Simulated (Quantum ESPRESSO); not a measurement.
**Run report: SrO, projected density-of-states run**

SrO (P1, 2 atoms in the cell), computed with Kohn-Sham DFT of a periodic cell, revPBE with D3, spin-orbit coupling, PseudoDojo 0.4 FR PBE standard (Quantum ESPRESSO 7.5).

The structure derives from an entry of the Crystallography Open Database.

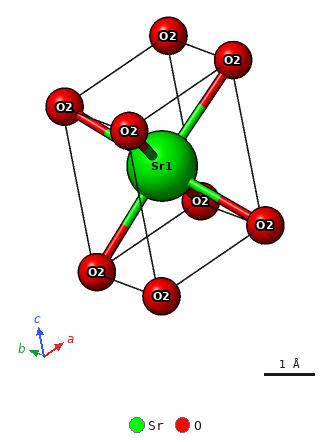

**Figure 1.** The structure as given in the input (ball-and-stick view of the cell of the calculation, seen slightly off an axis; atoms are numbered from 1 in the order of the input).

## Input
```
&CONTROL
  calculation = 'scf'
  prefix = 'pwscf'
  outdir = './tmp'
  pseudo_dir = './pseudo'
  tprnfor = .true.
  tstress = .true.
  disk_io = 'low'
/
&SYSTEM
  ibrav = 0
  nat = 2
  ntyp = 2
  ecutwfc = 84
  nbnd = 34
  input_dft = 'revpbe'
  occupations = 'smearing'
  smearing = 'fd'
  degauss = 0.00183747
  noncolin = .true.
  lspinorb = .true.
  starting_magnetization(1) = 0.0501
  angle1(1) = 90
  angle2(1) = 45
  starting_magnetization(2) = 0
  vdw_corr = 'grimme-d3'
  dftd3_version = 3
/
&ELECTRONS
  conv_thr = 4d-10
  electron_maxstep = 120
  mixing_beta = 0.3
  diagonalization = 'paro'
/
ATOMIC_SPECIES
Sr    87.6200 Sr.upf
O     15.9990 O.upf
CELL_PARAMETERS angstrom
   0.0000000000    2.5663000000    2.5663000000
   2.5663000000    0.0000000000    2.5663000000
   2.5663000000    2.5663000000    0.0000000000
ATOMIC_POSITIONS angstrom
Sr     2.5737422700    2.5769552776    2.5530373616
O     -0.0179256055    0.0448332610    0.0520727933
K_POINTS automatic
1 1 1 0 0 0
```

## File nscf.in
```
&CONTROL
  calculation = 'nscf'
  prefix = 'pwscf'
  outdir = './tmp'
  pseudo_dir = './pseudo'
  disk_io = 'low'
/
&SYSTEM
  ibrav = 0
  nat = 2
  ntyp = 2
  ecutwfc = 84
  nbnd = 34
  input_dft = 'revpbe'
  occupations = 'tetrahedra_opt'
  noncolin = .true.
  lspinorb = .true.
  starting_magnetization(1) = 0.0501
  angle1(1) = 90
  angle2(1) = 45
  starting_magnetization(2) = 0
  vdw_corr = 'grimme-d3'
  dftd3_version = 3
/
&ELECTRONS
  conv_thr = 1d-08
  electron_maxstep = 120
  mixing_beta = 0.3
  diagonalization = 'paro'
/
ATOMIC_SPECIES
Sr    87.6200 Sr.upf
O     15.9990 O.upf
CELL_PARAMETERS angstrom
   0.0000000000    2.5663000000    2.5663000000
   2.5663000000    0.0000000000    2.5663000000
   2.5663000000    2.5663000000    0.0000000000
ATOMIC_POSITIONS angstrom
Sr     2.5737422700    2.5769552776    2.5530373616
O     -0.0179256055    0.0448332610    0.0520727933
K_POINTS automatic
2 2 2 0 0 0
```

## File projwfc.in
```
&PROJWFC
  prefix = 'pwscf'
  outdir = './tmp'
  filpdos = 'p'
  Emin = -4
  Emax = 21
  DeltaE = 0.05
/
```

Command:
```bash
OMP_NUM_THREADS=1 pw.x -in pw.in > pw.out
OMP_NUM_THREADS=1 pw.x -in nscf.in > nscf.out
OMP_NUM_THREADS=1 projwfc.x -in projwfc.in > projwfc.out
```

## What the program printed
```
This program is part of the open-source Quantum ESPRESSO suite
     for quantum simulation of materials; please cite
         "P. Giannozzi et al., J. Phys.:Condens. Matter 21 395502 (2009);
         "P. Giannozzi et al., J. Phys.:Condens. Matter 29 465901 (2017);
         "P. Giannozzi et al., J. Chem. Phys. 152 154105 (2020);
          URL
     in publications or presentations arising from this work. More details at

     IMPORTANT: XC functional enforced from input :
     Exchange-correlation= REVPBE
                           (   1   4   4   4   0   0   0)
     Any further DFT definition will be discarded
     Please, verify this is what you really want

     Fixed quantization axis for GGA:     0.707107    0.707107    0.000000

     G-vector sticks info
     --------------------
     sticks:   dense  smooth     PW     G-vecs:    dense   smooth      PW
     Sum        1075    1075    271                23589    23589    2975

     Using Slab Decomposition

     bravais-lattice index     =            0
     lattice parameter (alat)  =       6.8584  a.u.
     unit-cell volume          =     228.1124 (a.u.)^3
     number of atoms/cell      =            2
     number of atomic types    =            2
     number of electrons       =        16.00
     number of Kohn-Sham states=           34
     kinetic-energy cutoff     =      84.0000  Ry
     charge density cutoff     =     336.0000  Ry
     scf convergence threshold =      4.0E-10
     mixing beta               =       0.3000
     number of iterations used =            8  plain     mixing
     Exchange-correlation= REVPBE
                           (   1   4   4   4   0   0   0)
     Noncollinear calculation with spin-orbit

     celldm(1)=   6.858376  celldm(2)=   0.000000  celldm(3)=   0.000000
     celldm(4)=   0.000000  celldm(5)=   0.000000  celldm(6)=   0.000000

     crystal axes: (cart. coord. in units of alat)
               a(1) = (   0.000000   0.707107   0.707107 )
               a(2) = (   0.707107   0.000000   0.707107 )
               a(3) = (   0.707107   0.707107   0.000000 )

     reciprocal axes: (cart. coord. in units 2 pi/alat)
               b(1) = ( -0.707107  0.707107  0.707107 )
               b(2) = (  0.707107 -0.707107  0.707107 )
               b(3) = (  0.707107  0.707107 -0.707107 )

     PseudoPot. # 1 for Sr read from file:
     Sr.upf
     Pseudo is Norm-conserving + core correction, Zval = 10.0
     Generated using ONCVPSP code by D. R. Hamann
     Using radial grid of 1834 points, 10 beta functions with:
                l(1) =   0
                l(2) =   0
                l(3) =   1
                l(4) =   1
                l(5) =   1
                l(6) =   1
                l(7) =   2
                l(8) =   2
                l(9) =   2
               l(10) =   2

     PseudoPot. # 2 for O  read from file:
     O.upf
     Pseudo is Norm-conserving + core correction, Zval =  6.0
     Generated using ONCVPSP code by D. R. Hamann
     Using radial grid of  936 points,  8 beta functions with:
                l(1) =   0
                l(2) =   0
                l(3) =   1
                l(4) =   1
                l(5) =   1
                l(6) =   1
                l(7) =   2
                l(8) =   2

     atomic species   valence    mass     pseudopotential
     Sr               10.00    87.62000     Sr( 1.00)
     O                 6.00    15.99900     O ( 1.00)

     No symmetry found

   Cartesian axes

     site n.     atom                  positions (alat units)
         1        Sr     tau(   1) = (   0.7091574   0.7100427   0.7034525  )
         2        O      tau(   2) = (  -0.0049391   0.0123532   0.0143479  )

     --------------------------------------------
     DFT-D3 Dispersion Correction (3-body terms):
     --------------------------------------------
       Reference C6 values for interpolation:

         atom   Coordination number   C6
         O          0.000            31.01
         O          0.993            25.63
         O          1.989            20.74
         Sr         0.000          6762.73
         Sr         0.980          4625.32
         Sr         1.914           983.49

       Values used:

         atom   Coordination number  R0_AB[au]  C6      C8
         Sr        18.438            4.230    983.49 221986.18
         O          5.814            2.345     20.74    418.58

         Molecular C6 ( Ry / a.u.^6 ) =      1251.89

     number of k points=     1  Fermi-Dirac smearing, width (Ry)=  0.0018
                       cart. coord. in units 2pi/alat
        k(    1) = (   0.0000000   0.0000000   0.0000000), wk =   1.0000000

     Dense  grid:    23589 G-vectors     FFT dimensions: (  45,  45,  45)

     Generating pointlists ...
     new r_m :   0.2843 (alat units)  1.9498 (a.u.) for type    1
     new r_m :   0.2843 (alat units)  1.9498 (a.u.) for type    2

     Initial potential from superposition of free atoms

     starting charge      15.9916, renormalised to      16.0000

 ==============================================================================
     atom number    1 relative position :    0.7092   0.7100   0.7035
     charge :     7.198673  (integrated on a sphere of radius 0.284)
     magnetization :          0.253716    0.253716    0.000000
     magnetization/charge:    0.035245    0.035245    0.000000
     polar coord.: r, theta, phi [deg] :     0.358809   90.000000   45.000000

 ==============================================================================

 ==============================================================================
     atom number    2 relative position :   -0.0049   0.0124   0.0143
     charge :     5.889295  (integrated on a sphere of radius 0.284)
     magnetization :          0.015760    0.015760    0.000000
     magnetization/charge:    0.002676    0.002676    0.000000
     polar coord.: r, theta, phi [deg] :     0.022287   90.000000   45.000000

 ==============================================================================
     Starting wfcs are   18 randomized atomic wfcs +   16 random wfcs

     Self-consistent Calculation

     iteration #  1     ecut=    84.00 Ry     beta= 0.30
     ParO style diagonalization
     ethr =  1.00E-02,  avg # of iterations =  8.1

     total energy              =    -101.23694403 Ry
     estimated scf accuracy    <       1.11476789 Ry

     total magnetization       =    -0.00     0.00    -0.00 Bohr mag/cell
     absolute magnetization    =     0.02 Bohr mag/cell

     iteration #  2     ecut=    84.00 Ry     beta= 0.30
     ParO style diagonalization
     ethr =  6.97E-03,  avg # of iterations =  5.3

     total energy              =    -101.31795139 Ry
     estimated scf accuracy    <       0.13332514 Ry

     total magnetization       =     0.00     0.00    -0.00 Bohr mag/cell
     absolute magnetization    =     0.01 Bohr mag/cell

     iteration #  3     ecut=    84.00 Ry     beta= 0.30
     ParO style diagonalization
     ethr =  8.33E-04,  avg # of iterations =  5.6

     total energy              =    -101.34541980 Ry
     estimated scf accuracy    <       0.02923525 Ry

     total magnetization       =     0.00     0.00     0.00 Bohr mag/cell
     absolute magnetization    =     0.01 Bohr mag/cell

     iteration #  4     ecut=    84.00 Ry     beta= 0.30
     ParO style diagonalization
     ethr =  1.83E-04,  avg # of iterations =  8.7

     total energy              =    -101.34716054 Ry
     estimated scf accuracy    <       0.00402702 Ry

     total magnetization       =    -0.00     0.00     0.00 Bohr mag/cell
     absolute magnetization    =     0.00 Bohr mag/cell

     iteration #  5     ecut=    84.00 Ry     beta= 0.30
     ParO style diagonalization
     ethr =  2.52E-05,  avg # of iterations =  5.0

     total energy              =    -101.34736930 Ry
     estimated scf accuracy    <       0.00036981 Ry

     total magnetization       =     0.00     0.00     0.00 Bohr mag/cell
     absolute magnetization    =     0.00 Bohr mag/cell

     iteration #  6     ecut=    84.00 Ry     beta= 0.30
     ParO style diagonalization
     ethr =  2.31E-06,  avg # of iterations =  4.9

     total energy              =    -101.34749123 Ry
     estimated scf accuracy    <       0.00019481 Ry

     total magnetization       =     0.00     0.00    -0.00 Bohr mag/cell
     absolute magnetization    =     0.00 Bohr mag/cell

     iteration #  7     ecut=    84.00 Ry     beta= 0.30
     ParO style diagonalization
     ethr =  1.22E-06,  avg # of iterations =  4.9

     total energy              =    -101.34747892 Ry
     estimated scf accuracy    <       0.00004550 Ry

     total magnetization       =    -0.00    -0.00    -0.00 Bohr mag/cell
     absolute magnetization    =     0.00 Bohr mag/cell

     iteration #  8     ecut=    84.00 Ry     beta= 0.30
     ParO style diagonalization
     ethr =  2.84E-07,  avg # of iterations =  5.0

     total energy              =    -101.34748782 Ry
     estimated scf accuracy    <       0.00000044 Ry

     total magnetization       =    -0.00    -0.00    -0.00 Bohr mag/cell
     absolute magnetization    =     0.00 Bohr mag/cell

     iteration #  9     ecut=    84.00 Ry     beta= 0.30
     ParO style diagonalization
     ethr =  2.74E-09,  avg # of iterations =  9.6

     total energy              =    -101.34748786 Ry
     estimated scf accuracy    <       0.00000062 Ry

     total magnetization       =    -0.00    -0.00    -0.00 Bohr mag/cell
     absolute magnetization    =     0.00 Bohr mag/cell

     iteration # 10     ecut=    84.00 Ry     beta= 0.30
     ParO style diagonalization
     ethr =  2.74E-09,  avg # of iterations =  4.8

     total energy              =    -101.34748800 Ry
     estimated scf accuracy    <          8.3E-09 Ry

     total magnetization       =    -0.00    -0.00    -0.00 Bohr mag/cell
     absolute magnetization    =     0.00 Bohr mag/cell

     iteration # 11     ecut=    84.00 Ry     beta= 0.30
     ParO style diagonalization
     ethr =  5.20E-11,  avg # of iterations =  8.6

     total energy              =    -101.34748800 Ry
     estimated scf accuracy    <          1.5E-09 Ry

     total magnetization       =    -0.00    -0.00    -0.00 Bohr mag/cell
     absolute magnetization    =     0.00 Bohr mag/cell

     iteration # 12     ecut=    84.00 Ry     beta= 0.30
     ParO style diagonalization
     ethr =  9.09E-12,  avg # of iterations =  7.9

 ==============================================================================
     atom number    1 relative position :    0.7092   0.7100   0.7035
     charge :     7.169549  (integrated on a sphere of radius 0.284)
     magnetization :          0.000001    0.000001    0.000000
     magnetization/charge:    0.000000    0.000000    0.000000
     polar coord.: r, theta, phi [deg] :     0.000001   70.557563   49.601614

 ==============================================================================

 ==============================================================================
     atom number    2 relative position :   -0.0049   0.0124   0.0143
     charge :     6.802074  (integrated on a sphere of radius 0.284)
     magnetization :         -0.000004   -0.000004    0.000002
     magnetization/charge:   -0.000001   -0.000001    0.000000
     polar coord.: r, theta, phi [deg] :     0.000006   67.040366 -137.464449

 ==============================================================================

     End of self-consistent calculation

          k = 0.0000 0.0000 0.0000 (  2975 PWs)   bands (ev):

   -24.5136 -24.5136  -6.9331  -6.9331  -5.7566  -5.7566  -5.7475  -5.7475
    -4.1348  -4.1348  10.6372  10.6372  10.6910  10.6910  10.6989  10.6989
    13.4832  13.4832  14.7108  14.7109  14.7301  14.7301  14.7679  14.7680
    16.8020  16.8020  16.8302  16.8302  21.6507  21.6507  32.4154  32.4154
    32.4552  32.4553

     the Fermi energy is    12.0524 ev

!    total energy              =    -101.34748800 Ry
     estimated scf accuracy    <          1.4E-10 Ry
     smearing contrib. (-TS)   =       0.00000000 Ry
     internal energy E=F+TS    =    -101.34748800 Ry

     The total energy is F=E-TS. E is the sum of the following terms:
     one-electron contribution =     -15.84176126 Ry
     hartree contribution      =      18.03755728 Ry
     xc contribution           =     -25.75844834 Ry
     ewald contribution        =     -77.74626846 Ry
     DFT-D3 Dispersion         =      -0.03856723 Ry

     total magnetization       =    -0.00    -0.00    -0.00 Bohr mag/cell
     absolute magnetization    =     0.00 Bohr mag/cell

     convergence has been achieved in  12 iterations

     Forces acting on atoms (cartesian axes, Ry/au):

     atom    1 type  1   force =     0.03497571   -0.04714342   -0.09019748
     atom    2 type  2   force =    -0.03497571    0.04714342    0.09019748

     Total force =     0.152193     Total SCF correction =     0.000016

     Computing stress (Cartesian axis) and pressure

          total   stress  (Ry/bohr**3)                   (kbar)     P=      387.33
   0.00261736  -0.00002327  -0.00004471          385.03       -3.42       -6.58
  -0.00002327   0.00262331   0.00006029           -3.42      385.90        8.87
  -0.00004471   0.00006029   0.00265840           -6.58        8.87      391.06

=------------------------------------------------------------------------------=
   JOB DONE.
=------------------------------------------------------------------------------=
```

## File projwfc.out
```
This program is part of the open-source Quantum ESPRESSO suite
     for quantum simulation of materials; please cite
         "P. Giannozzi et al., J. Phys.:Condens. Matter 21 395502 (2009);
         "P. Giannozzi et al., J. Phys.:Condens. Matter 29 465901 (2017);
         "P. Giannozzi et al., J. Chem. Phys. 152 154105 (2020);
          URL
     in publications or presentations arising from this work. More details at

     ./tmp/pwscf.save/

     IMPORTANT: XC functional enforced from input :
     Exchange-correlation= REVPBE
                           (   1   4   4   4   0   0   0)
     Any further DFT definition will be discarded
     Please, verify this is what you really want

     G-vector sticks info
     --------------------
     sticks:   dense  smooth     PW     G-vecs:    dense   smooth      PW
     Sum        1075    1075    313                23589    23589    3695

     Using Slab Decomposition

     Optimized tetrahedron method (read from file)
     [opt_tetra]  Optimized tetrahedron method is used.

     Calling projwave ....

  Problem Sizes
  natomwfc =           18
  nbnd     =           34
  nkstot   =            8
  npwx     =         2975
  nkb      =           58

     Atomic states used for projection
     (read from pseudopotential files):

     state #   1: atom   1 (Sr ), wfc  1 (l=0 j=0.5 m_j=-0.5)
     state #   2: atom   1 (Sr ), wfc  1 (l=0 j=0.5 m_j= 0.5)
     state #   3: atom   1 (Sr ), wfc  2 (l=1 j=1.5 m_j=-1.5)
     state #   4: atom   1 (Sr ), wfc  2 (l=1 j=1.5 m_j=-0.5)
     state #   5: atom   1 (Sr ), wfc  2 (l=1 j=1.5 m_j= 0.5)
     state #   6: atom   1 (Sr ), wfc  2 (l=1 j=1.5 m_j= 1.5)
     state #   7: atom   1 (Sr ), wfc  3 (l=1 j=0.5 m_j=-0.5)
     state #   8: atom   1 (Sr ), wfc  3 (l=1 j=0.5 m_j= 0.5)
     state #   9: atom   1 (Sr ), wfc  4 (l=0 j=0.5 m_j=-0.5)
     state #  10: atom   1 (Sr ), wfc  4 (l=0 j=0.5 m_j= 0.5)
     state #  11: atom   2 (O  ), wfc  1 (l=0 j=0.5 m_j=-0.5)
     state #  12: atom   2 (O  ), wfc  1 (l=0 j=0.5 m_j= 0.5)
     state #  13: atom   2 (O  ), wfc  2 (l=1 j=1.5 m_j=-1.5)
     state #  14: atom   2 (O  ), wfc  2 (l=1 j=1.5 m_j=-0.5)
     state #  15: atom   2 (O  ), wfc  2 (l=1 j=1.5 m_j= 0.5)
     state #  16: atom   2 (O  ), wfc  2 (l=1 j=1.5 m_j= 1.5)
     state #  17: atom   2 (O  ), wfc  3 (l=1 j=0.5 m_j=-0.5)
     state #  18: atom   2 (O  ), wfc  3 (l=1 j=0.5 m_j= 0.5)

[... projections at each k point ...]
Lowdin Charges:

     Atom #   1: total charge =   8.4364, s =  2.4400,
     Atom #   1: total charge =   8.4364, p =  5.9964,
     Atom #   2: total charge =   7.0347, s =  1.8751,
     Atom #   2: total charge =   7.0347, p =  5.1596,
     Spilling Parameter:   0.0331

=------------------------------------------------------------------------------=
   JOB DONE.
=------------------------------------------------------------------------------=
```

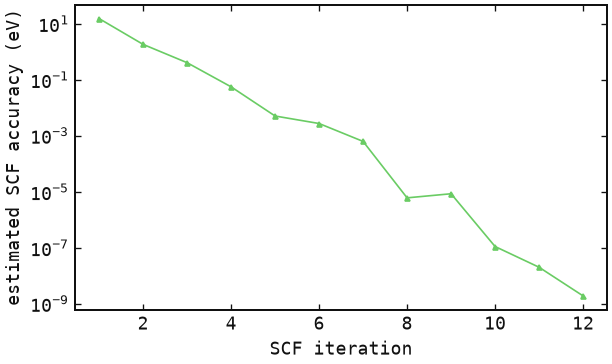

**Figure 2.** Convergence of the self-consistent field: estimated SCF accuracy against the iteration. The field takes 12 iterations in all.

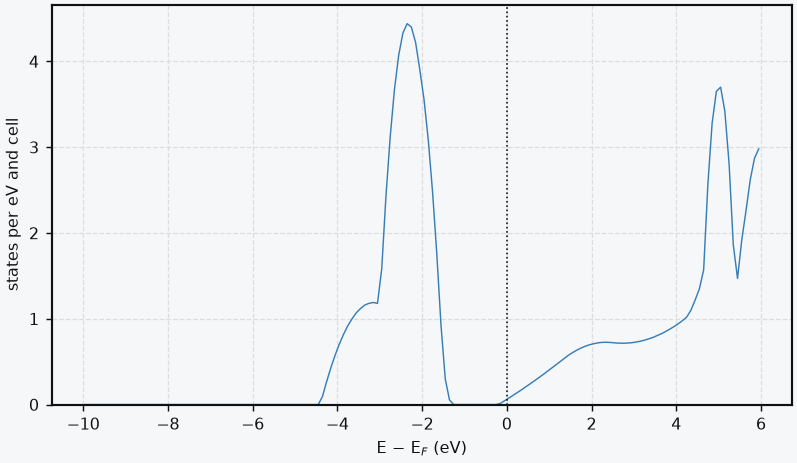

**Figure 3.** Density of states from the levels on the mesh of the run, whose fine structure reflects that mesh, with energies from the Fermi level of the run. At the top of the window the curve may fall because the computed bands end.

## Summary

```tsv
quantity	value
outcome	converged
space group (tolerance 0.01 Å)	P1 (1)
electrons treated	16
free energy	−1378.9028 eV
Fermi energy of the self-consistent step	12.052 eV
gap on the k-point mesh	2.78 eV
net moment of the cell	0.00 μB
integrated absolute moment	0.00 μB
pressure	38.73 GPa
largest force (length of the vector)	2.767 eV/Å
hardware	1 thread of Intel Xeon @ 2.60GHz (Ice Lake), 24 GiB of memory available, shared host
wall time	36 s
peak memory	0.12 GiB
```

## Remarks

Settings noted for this run: diagonalization set to paro; k set to [1, 1, 1] (from [4, 4, 4]). The settings depart from the standard set-up of this series, which can bear on the numbers. Further notes kept with the run: potentials made for another functional. Points of doubt noted for this run: coarse mesh; potentials made for another functional.
